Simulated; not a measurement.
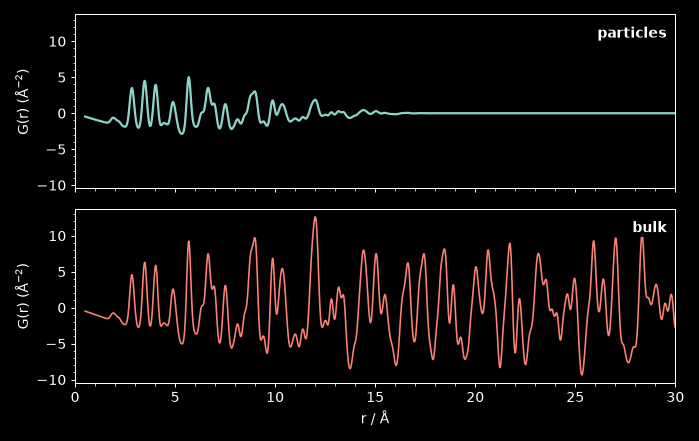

Computed X-ray G(r), with each pair weighted by the product of the atomic numbers (X-ray weights at Q = 0) and a uniform peak width σ = 0.10 Å, for spherical particles of BaTiO3 with the bulk structure: the bulk G(r) is multiplied by the envelope of a sphere of diameter D, 1 − 3r/2D + r³/2D³, with no surface relaxation. The number density is 0.0768 atoms per Å³. Basis of the simulation: the geometry relaxed with the program, DFT, PAW plane waves, r2scan.

Q: How large are the particles?

A: About 18 Å (1.8 nm): the signal is half of the bulk amplitude at r ≈ 6.2 Å and vanishes at r = D, fading from view somewhat earlier.

Q: Roughly how many atoms does one particle hold?

A: About 230 (number density 0.0768 Å⁻³ times πD³/6).

Run time: the run behind this (5 atoms in its input) needed 2.5 min on 2 threads of Arm Neoverse V1. The host was shared, so the time is rough. The program was a development build.
